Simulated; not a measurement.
## Single-point calculation, with input and output: MgTe

MgTe (4 atoms in the cell), computed with DFT, LDA, all-electron LAPW, scalar-relativistic; levels and slopes about the band extrema at the converged density, no spin polarisation.

The structure derives from an entry of the Crystallography Open Database.

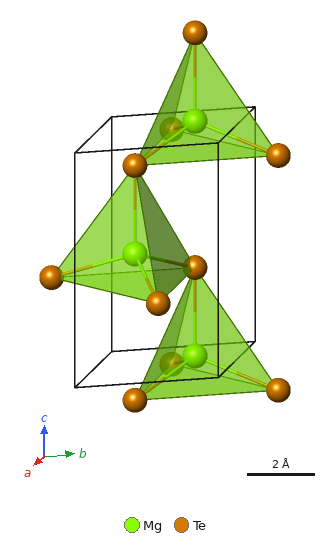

**Figure 1.** The input geometry (polyhedral view of the cell of the calculation, seen slightly off an axis; polyhedra are completed across the faces of the cell).

## Key numbers

```json
{"quantity": "outcome", "value": "converged"}
{"quantity": "space group (tolerance 0.01 Å)", "value": "P6₃mc (186)"}
{"quantity": "electrons in bands (core shells apart)", "value": "68"}
{"quantity": "free energy", "value": "−380325.4188 eV"}
{"quantity": "Fermi energy", "value": "5.475 eV"}
{"quantity": "gap on the k-point mesh", "value": "2.43 eV"}
{"quantity": "hardware", "value": "1 thread of Intel Xeon (Sapphire Rapids), 64 GiB of memory available, shared host"}
{"quantity": "wall time", "value": "47 s"}
{"quantity": "peak memory", "value": "0.46 GiB"}
```

## Input file
```yaml
crystal:
  lattice:
    - [4.50924419739, 0.0, 0.0]
    - [-2.2546220987, 3.90512002681, 0.0]
    - [0.0, 0.0, 7.3371987206]
  atoms:
    - { symbol: Mg, position: [0.333333333333, 0.666666666667, 0.004265556789] }
    - { symbol: Mg, position: [0.666666666667, 0.333333333333, 0.504265556789] }
    - { symbol: Te, position: [0.333333333333, 0.666666666667, 0.380734443211] }
    - { symbol: Te, position: [0.666666666667, 0.333333333333, 0.880734443211] }
kpoints:
  mp_grid: { grid: [6, 6, 4] }
scf:
  occupations: { method: fixed }
hamiltonian:
  xc: lda
  pseudopotentials: { kind: all_electron, lapw: { basis_error: 0.001 } }
output:
  eigenstates:
    kpoints:
      - [0.0, 0.0, 0.0]
      - [0.003588343, -0.001794171, 0.0]
      - [0.007176685, -0.003588343, 0.0]
      - [0.01435337, -0.007176685, 0.0]
      - [0.0, 0.003107596, 0.0]
      - [0.0, 0.006215192, 0.0]
      - [0.0, 0.012430383, 0.0]
      - [0.0, 0.0, 0.005838757]
      - [0.0, 0.0, 0.011677514]
      - [0.0, 0.0, 0.023355029]
      - [0.002537341, 0.000928731, 0.0]
      - [0.005074683, 0.001857463, 0.0]
      - [0.010149365, 0.003714926, 0.0]
      - [0.002537341, -0.001268671, 0.004128625]
      - [0.005074683, -0.002537341, 0.00825725]
      - [0.010149365, -0.005074683, 0.016514499]
      - [0.0, 0.002197402, 0.004128625]
      - [0.0, 0.004394804, 0.00825725]
      - [0.0, 0.008789608, 0.016514499]
      - [0.002071731, 0.000758306, 0.003371008]
      - [0.004143461, 0.001516612, 0.006742016]
      - [0.008286922, 0.003033224, 0.013484032]
      - [0.0, -0.5, 0.353625568]
      - [0.003588342, -0.501794171, 0.353625568]
      - [0.007176685, -0.503588342, 0.353625568]
      - [0.01435337, -0.507176685, 0.353625568]
      - [-0.003588343, -0.498205829, 0.353625568]
      - [-0.007176685, -0.496411657, 0.353625568]
      - [-0.01435337, -0.492823315, 0.353625568]
      - [0.0, -0.496892404, 0.353625568]
      - [0.0, -0.493784808, 0.353625568]
      - [0.0, -0.487569617, 0.353625568]
      - [0.0, -0.503107596, 0.353625568]
      - [0.0, -0.506215191, 0.353625568]
      - [0.0, -0.512430383, 0.353625568]
      - [0.0, -0.5, 0.359464325]
      - [0.0, -0.5, 0.365303083]
      - [0.0, -0.5, 0.376980597]
      - [0.0, -0.5, 0.347786811]
      - [0.0, -0.5, 0.341948054]
      - [0.0, -0.5, 0.330270539]
      - [0.002537341, -0.499071268, 0.353625568]
      - [0.005074682, -0.498142537, 0.353625568]
      - [0.010149365, -0.496285074, 0.353625568]
      - [0.002537341, -0.501268671, 0.357754193]
      - [0.005074682, -0.502537341, 0.361882818]
      - [0.010149365, -0.505074683, 0.370140067]
      - [-0.002537342, -0.498731329, 0.349496943]
      - [-0.005074683, -0.497462659, 0.345368318]
      - [-0.010149365, -0.494925317, 0.337111069]
      - [0.0, -0.497802598, 0.357754193]
      - [0.0, -0.495605196, 0.361882818]
      - [0.0, -0.491210392, 0.370140067]
      - [0.0, -0.502197402, 0.349496943]
      - [0.0, -0.504394804, 0.345368318]
      - [0.0, -0.508789608, 0.337111069]
      - [0.00207173, -0.499241694, 0.356996576]
      - [0.004143461, -0.498483388, 0.360367584]
      - [0.008286922, -0.496966776, 0.3671096]
      - [-0.002071731, -0.500758306, 0.35025456]
      - [-0.004143461, -0.501516612, 0.346883552]
      - [-0.008286922, -0.503033224, 0.340141536]
      - [0.0, -0.5, 0.0]
      - [0.003588343, -0.501794171, 0.0]
      - [0.007176685, -0.503588343, 0.0]
      - [0.01435337, -0.507176685, 0.0]
      - [0.0, -0.496892404, 0.0]
      - [0.0, -0.493784808, 0.0]
      - [0.0, -0.487569617, 0.0]
      - [0.0, -0.5, 0.005838757]
      - [0.0, -0.5, 0.011677514]
      - [0.0, -0.5, 0.023355029]
      - [0.002537341, -0.499071269, 0.0]
      - [0.005074683, -0.498142537, 0.0]
      - [0.010149365, -0.496285074, 0.0]
      - [0.002537341, -0.501268671, 0.004128625]
      - [0.005074683, -0.502537341, 0.00825725]
      - [0.010149365, -0.505074683, 0.016514499]
      - [0.0, -0.497802598, 0.004128625]
      - [0.0, -0.495605196, 0.00825725]
      - [0.0, -0.491210392, 0.016514499]
      - [0.002071731, -0.499241694, 0.003371008]
      - [0.004143461, -0.498483388, 0.006742016]
      - [0.008286922, -0.496966776, 0.013484032]
      - [0.0, 0.0, 0.0]
      - [0.003588343, -0.001794171, 0.0]
      - [0.007176685, -0.003588343, 0.0]
      - [0.01435337, -0.007176685, 0.0]
      - [0.0, 0.003107596, 0.0]
      - [0.0, 0.006215192, 0.0]
      - [0.0, 0.012430383, 0.0]
      - [0.0, 0.0, 0.005838757]
      - [0.0, 0.0, 0.011677514]
      - [0.0, 0.0, 0.023355029]
      - [0.002537341, 0.000928731, 0.0]
      - [0.005074683, 0.001857463, 0.0]
      - [0.010149365, 0.003714926, 0.0]
      - [0.002537341, -0.001268671, 0.004128625]
      - [0.005074683, -0.002537341, 0.00825725]
      - [0.010149365, -0.005074683, 0.016514499]
      - [0.0, 0.002197402, 0.004128625]
      - [0.0, 0.004394804, 0.00825725]
      - [0.0, 0.008789608, 0.016514499]
      - [0.002071731, 0.000758306, 0.003371008]
      - [0.004143461, 0.001516612, 0.006742016]
      - [0.008286922, 0.003033224, 0.013484032]
    de_dk: true
    e_range: [-3, 5.426636515089]
checkpoint:
  read: ck
  post_process_only: true
```

Command:
```bash
dft run input.yaml --threads 1 --pin off --max-ram 3072MiB --backend cpu --events-out ev --progress --plain --runs-dir out
```

## Output
```
LAPW: plane waves up to 7.387 Å⁻¹, error target 1.0e-3 eV per atom; small_component_spin mean_spin; Mg in spheres of 1.260 Å, 10 of its electrons in bands, Dirac shells []; Te in spheres of 1.497 Å, 24 of its electrons in bands, Dirac shells [] (how accurate: hamiltonian.pseudopotentials.lapw.basis_error, Limitations)
Engine: dft, x86_64-unknown-linux-gnu
Pseudopotentials: kind: all_electron
Pseudopotential: Mg, LAPW, valence charge 10, lapw/all_electron/scalar/gaussian/Mg, Koelling and Harmon's equation, gaussian nucleus
Pseudopotential: Te, LAPW, valence charge 24, lapw/all_electron/scalar/gaussian/Te, Koelling and Harmon's equation, gaussian nucleus
Functional definition: SPW92
  exchange = slater_x
  correlation = pw_c
Crystal: 4 atoms, lattice volume = 129.202 Å³
Basis set: ecut = 207.91383197578688 eV, 881 PW (Γ), exchange–correlation at level 2
Bands: 41, of which v1, the nominal top of the filled ones, is band 34 counted from 1 (33 counted from 0)
Symmetry: 12 space group operations
Space group: P63mc (ITA 186), of the structure as read, at distance tolerance 5.1e-5 Å
k-points: 21 of 144 (time reversal used)
Non-local potential: Mg, projectors of the file, none
Non-local potential: Te, projectors of the file, none
Initial density: read from a saved state, or passed on in memory by an earlier SCF of this step, an earlier step, the calling program or the single point that the run made first
Stability of the state it starts from, as read at its close in the unpolarized treatment: not read negative (Ritz values of 1 − χ₀K, real part plus size of imaginary part, from 0.97 to 0.99, by its mixing steps under the symmetry group of the SCF that read it)
Initial wavefunctions: plane waves of lowest kinetic energy (no species holds an atomic orbital)
Functional: x = slater, c = lda
NSCF: frozen V_eff on 21 k-points
SCF 1: post-processed at a frozen density
NSCF: frozen V_eff on 106 k-points
post-processed at a frozen density (a non-self-consistent diagonalisation pass)
Frozen density: held to its close (this run's Kohn–Sham map moves it by 0.921 times the closing residual that it is held to, a close tighter than 2.5e-8 e/Å³ being held as that figure; up to 4 times is held)
Free energy (F): -380325.418775 eV
Harris-Foulkes:  -380325.418775 eV  (|F-HF|=0.00e0)
Internal energy: -380325.418775 eV  (E = F + TS)
E sigma→0 (E₀):  -380325.418775 eV
Fermi energy:    5.474960 eV
--- Per-component energies (eV) ---
  E_band       = -3103.849783
  E_kinetic    = 400949.766770
  E_xc         = -10124.376502
  E_electrostatic = -771150.809043  (all electrons and nuclei)
  E_smearing   = -0.000000  (= −TS)
  E_closure    = 0.000000  (closes the sum)
  E_atoms      = -380310.912541  (free atoms, spherical and without spin; not in F)
  Σ components = -380325.418775   (vs F -380325.418775, Δ=0.00e0)
--- Band table (eV; the first three rows and the last of 21) ---
  k-point 0: bands = ["-151.7437", "-151.7437", "-101.9636", "-101.9636", "-101.9632", "-101.9632", "-101.9632", "-101.9632", "-68.8587", "-68.8587", "-36.2780", "-36.2779", "-36.2773", "-36.2773", "-36.2773", "-36.2773", "-29.5759", "-29.5756", "-29.5753", "-29.5753", "-29.5752", "-29.5752", "-29.5656", "-29.5656", "-29.5651", "-29.5651", "-4.9891", "-4.3340", "2.0426", "4.9581", "4.9581", "5.4657", "5.4657", "5.4750", "7.9016", "8.4003", "10.7474", "10.7474", "11.1387", "11.7624", "11.7624"]
  k-point 1: bands = ["-151.7437", "-151.7437", "-101.9636", "-101.9636", "-101.9632", "-101.9632", "-101.9632", "-101.9632", "-68.8587", "-68.8587", "-36.2780", "-36.2779", "-36.2773", "-36.2773", "-36.2772", "-36.2772", "-29.5759", "-29.5756", "-29.5753", "-29.5753", "-29.5752", "-29.5752", "-29.5655", "-29.5655", "-29.5652", "-29.5652", "-4.9067", "-4.4467", "2.4006", "4.6277", "5.0257", "5.0257", "5.3839", "5.3839", "8.5599", "8.6332", "10.7780", "10.7780", "10.8865", "11.4549", "11.4549"]
  k-point 2: bands = ["-151.7437", "-151.7437", "-101.9636", "-101.9636", "-101.9632", "-101.9632", "-101.9632", "-101.9632", "-68.8587", "-68.8587", "-36.2780", "-36.2780", "-36.2773", "-36.2773", "-36.2773", "-36.2773", "-29.5757", "-29.5757", "-29.5753", "-29.5753", "-29.5753", "-29.5753", "-29.5654", "-29.5654", "-29.5654", "-29.5654", "-4.6914", "-4.6914", "3.3559", "3.3559", "5.1977", "5.1977", "5.1977", "5.1977", "8.9109", "8.9109", "11.0048", "11.0048", "11.0048", "11.0048", "11.4596"]
  k-point 20: bands = ["-151.7437", "-151.7437", "-101.9636", "-101.9636", "-101.9632", "-101.9632", "-101.9632", "-101.9632", "-68.8587", "-68.8587", "-36.2779", "-36.2779", "-36.2774", "-36.2774", "-36.2773", "-36.2773", "-29.5758", "-29.5758", "-29.5752", "-29.5752", "-29.5750", "-29.5750", "-29.5653", "-29.5653", "-29.5653", "-29.5653", "-4.1764", "-4.1764", "2.3725", "2.3725", "3.3993", "3.3993", "4.8198", "4.8198", "9.3144", "9.3144", "10.5091", "10.5091", "12.1459", "12.1459", "12.8500"]
```

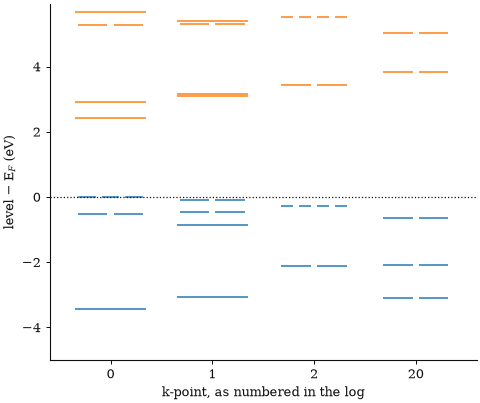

**Figure 2.** Kohn–Sham levels near the Fermi level (dotted) at the few k-points that the log prints; levels within 0.02 eV of each other stand side by side. Among these points the highest filled and lowest empty levels are 2.43 eV apart, which is the gap on the mesh.
